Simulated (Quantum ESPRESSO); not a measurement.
Single-point calculation of Al

Al (Fm-3m, 1 atom in the cell), computed with Kohn-Sham DFT of a periodic cell, r2SCAN, SG15 PBE 1.2, no spin polarisation (Quantum ESPRESSO 7.5).

The structure derives from an entry of the Crystallography Open Database. The volume is scaled by 0.94.

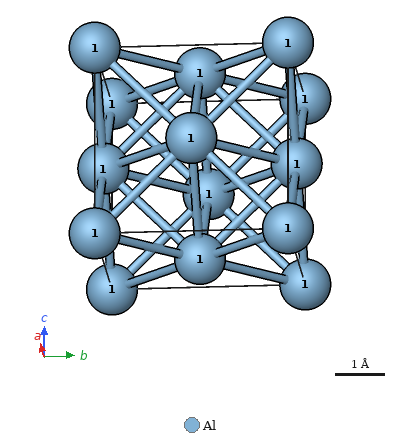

Figure 1. The structure as given in the input (ball-and-stick view of the cell 4 times as large as that of the calculation, set on its symmetry axes, seen at an oblique angle; atoms are numbered from 1 in the order of the input). An atom can appear more than once, as a periodic image. Near neighbours in the periodic cell (some may lie outside the picture): Al has 12 Al at 2.81 Å.

Summary:

- outcome: converged
- space group (tolerance 0.01 Å): Fm-3m (225)
- electrons treated: 11
- free energy: −1884.2867 eV
- Fermi energy: 11.817 eV
- gap on the k-point mesh: none (metallic)
- pressure: 3.94 GPa
- largest force (length of the vector): under 0.001 eV/Å
- hardware: 2 threads of Arm Neoverse V2, 24 GiB of memory available, shared host
- wall time: 47 s (CPU time 94 s)
- peak memory: 0.16 GiB

Notes:

Further notes kept with the run: potentials made for another functional. Points of doubt noted for this run: coarse mesh; potentials made for another functional.

Input file:
```
&CONTROL
  calculation = 'scf'
  prefix = 'pwscf'
  outdir = './tmp'
  pseudo_dir = './pseudo'
  tprnfor = .true.
  tstress = .true.
  disk_io = 'nowf'
/
&SYSTEM
  ibrav = 0
  nat = 1
  ntyp = 1
  ecutwfc = 75
  nbnd = 11
  input_dft = 'r2scan'
  occupations = 'smearing'
  smearing = 'fd'
  degauss = 0.00367493
  nosym = .true.
  nr1 = 32
  nr2 = 32
  nr3 = 32
/
&ELECTRONS
  conv_thr = 1d-08
  electron_maxstep = 120
  mixing_beta = 0.5
/
ATOMIC_SPECIES
Al    26.9815 Al_ONCV_PBE-1.2.upf
CELL_PARAMETERS angstrom
   0.0000000000    1.9834708509    1.9834708509
   1.9834708509    0.0000000000    1.9834708509
   1.9834708509    1.9834708509    0.0000000000
ATOMIC_POSITIONS crystal
Al     0.0000000000    0.0000000000    0.0000000000
K_POINTS automatic
8 8 8 0 0 0
```

Command:
```bash
OMP_NUM_THREADS=1 mpirun -n 2 pw.x -nk 2 -in pw.in > pw.out
```

Log:
```
This program is part of the open-source Quantum ESPRESSO suite
     for quantum simulation of materials; please cite
         "P. Giannozzi et al., J. Phys.:Condens. Matter 21 395502 (2009);
         "P. Giannozzi et al., J. Phys.:Condens. Matter 29 465901 (2017);
         "P. Giannozzi et al., J. Chem. Phys. 152 154105 (2020);
          URL
     in publications or presentations arising from this work. More details at

     IMPORTANT: XC functional enforced from input :
     Exchange-correlation= R2SCAN
                           (   0   0   0   0   0 497 498)
     Any further DFT definition will be discarded
     Please, verify this is what you really want

     K-points division:     npool     =       2
     Subspace diagonalization in iterative solution of the eigenvalue problem:
     a serial algorithm will be used

     G-vector sticks info
     --------------------
     sticks:   dense  smooth     PW     G-vecs:    dense   smooth      PW
     Sum         583     583    199                 9305     9305    1759

     Using Slab Decomposition

     bravais-lattice index     =            0
     lattice parameter (alat)  =       5.3008  a.u.
     unit-cell volume          =     105.3184 (a.u.)^3
     number of atoms/cell      =            1
     number of atomic types    =            1
     number of electrons       =        11.00
     number of Kohn-Sham states=           11
     kinetic-energy cutoff     =      75.0000  Ry
     charge density cutoff     =     300.0000  Ry
     scf convergence threshold =      1.0E-08
     mixing beta               =       0.5000
     number of iterations used =            8  plain     mixing
     Exchange-correlation= R2SCAN
                           (   0   0   0   0   0 497 498)

     celldm(1)=   5.300779  celldm(2)=   0.000000  celldm(3)=   0.000000
     celldm(4)=   0.000000  celldm(5)=   0.000000  celldm(6)=   0.000000

     crystal axes: (cart. coord. in units of alat)
               a(1) = (   0.000000   0.707107   0.707107 )
               a(2) = (   0.707107   0.000000   0.707107 )
               a(3) = (   0.707107   0.707107   0.000000 )

     reciprocal axes: (cart. coord. in units 2 pi/alat)
               b(1) = ( -0.707107  0.707107  0.707107 )
               b(2) = (  0.707107 -0.707107  0.707107 )
               b(3) = (  0.707107  0.707107 -0.707107 )

     PseudoPot. # 1 for Al read from file:
     Al_ONCV_PBE-1.2.upf
     Pseudo is Norm-conserving, Zval = 11.0
     Generated using ONCVPSP code by D. R. Hamann
     Using radial grid of  602 points,  4 beta functions with:
                l(1) =   0
                l(2) =   0
                l(3) =   1
                l(4) =   1

     atomic species   valence    mass     pseudopotential
     Al               11.00    26.98150     Al( 1.00)

     No symmetry found

   Cartesian axes

     site n.     atom                  positions (alat units)
         1        Al     tau(   1) = (   0.0000000   0.0000000   0.0000000  )

     number of k points=   260  Fermi-Dirac smearing, width (Ry)=  0.0037

     Number of k-points >= 100: set verbosity='high' to print them.

     Dense  grid:     9305 G-vectors     FFT dimensions: (  32,  32,  32)

     WARNING: libxc functional with ID  497 depends
      on external parameters: check the user_guide of
      QE if you need to modify them or to check their
      default values.

     WARNING: libxc functional with ID  498 depends
      on external parameters: check the user_guide of
      QE if you need to modify them or to check their
      default values.

     Initial potential from superposition of free atoms

     starting charge      10.9185, renormalised to      11.0000
     Starting wfcs are random

     Self-consistent Calculation

     iteration #  1     ecut=    75.00 Ry     beta= 0.50
     Davidson diagonalization with overlap
     ethr =  1.00E-02,  avg # of iterations =  7.8

     total energy              =    -138.46359454 Ry
     estimated scf accuracy    <      34.01709004 Ry

     iteration #  2     ecut=    75.00 Ry     beta= 0.50
     Davidson diagonalization with overlap
     ethr =  1.00E-02,  avg # of iterations =  1.0

     total energy              =    -138.48945417 Ry
     estimated scf accuracy    <       7.68752974 Ry

     iteration #  3     ecut=    75.00 Ry     beta= 0.50
     Davidson diagonalization with overlap
     ethr =  1.00E-02,  avg # of iterations =  1.0

     total energy              =    -138.49247022 Ry
     estimated scf accuracy    <       0.01610386 Ry

     iteration #  4     ecut=    75.00 Ry     beta= 0.50
     Davidson diagonalization with overlap
     ethr =  1.46E-04,  avg # of iterations =  1.6

     total energy              =    -138.49251544 Ry
     estimated scf accuracy    <       0.00082027 Ry

     iteration #  5     ecut=    75.00 Ry     beta= 0.50
     Davidson diagonalization with overlap
     ethr =  7.46E-06,  avg # of iterations =  2.9

     total energy              =    -138.49252045 Ry
     estimated scf accuracy    <       0.00000886 Ry

     iteration #  6     ecut=    75.00 Ry     beta= 0.50
     Davidson diagonalization with overlap
     ethr =  8.06E-08,  avg # of iterations =  1.9

     total energy              =    -138.49252072 Ry
     estimated scf accuracy    <       0.00000070 Ry

     iteration #  7     ecut=    75.00 Ry     beta= 0.50
     Davidson diagonalization with overlap
     ethr =  6.35E-09,  avg # of iterations =  1.0

     total energy              =    -138.49252074 Ry
     estimated scf accuracy    <       0.00000018 Ry

     iteration #  8     ecut=    75.00 Ry     beta= 0.50
     Davidson diagonalization with overlap
     ethr =  1.65E-09,  avg # of iterations =  1.0

     total energy              =    -138.49252074 Ry
     estimated scf accuracy    <       0.00000002 Ry

     iteration #  9     ecut=    75.00 Ry     beta= 0.50
     Davidson diagonalization with overlap
     ethr =  1.42E-10,  avg # of iterations =  1.0

     End of self-consistent calculation

     Number of k-points >= 100: set verbosity='high' to print the bands.

     the Fermi energy is    11.8172 ev

!    total energy              =    -138.49252074 Ry
     estimated scf accuracy    <          8.9E-10 Ry
     smearing contrib. (-TS)   =      -0.00018865 Ry
     internal energy E=F+TS    =    -138.49233209 Ry

     The total energy is F=E-TS. E is the sum of the following terms:
     one-electron contribution =     -82.42053195 Ry
     hartree contribution      =      33.70801249 Ry
     xc contribution           =     -15.77551169 Ry
     ewald contribution        =     -74.00430094 Ry

     convergence has been achieved in   9 iterations

     Forces acting on atoms (cartesian axes, Ry/au):

     atom    1 type  1   force =     0.00000000    0.00000000    0.00000000

     Total force =     0.000000     Total SCF correction =     0.000000

     Computing stress (Cartesian axis) and pressure

          total   stress  (Ry/bohr**3)                   (kbar)     P=       39.40
   0.00026783   0.00000000  -0.00000000           39.40        0.00       -0.00
   0.00000000   0.00026783  -0.00000000            0.00       39.40       -0.00
  -0.00000000  -0.00000000   0.00026783           -0.00       -0.00       39.40

=------------------------------------------------------------------------------=
   JOB DONE.
=------------------------------------------------------------------------------=
```

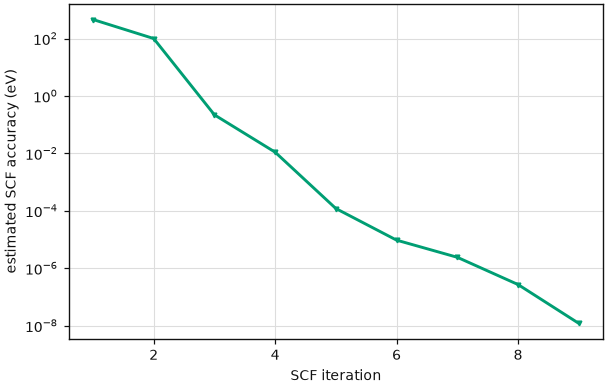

Figure 2. Convergence of the self-consistent field: estimated SCF accuracy against the iteration. The field takes 9 iterations in all.
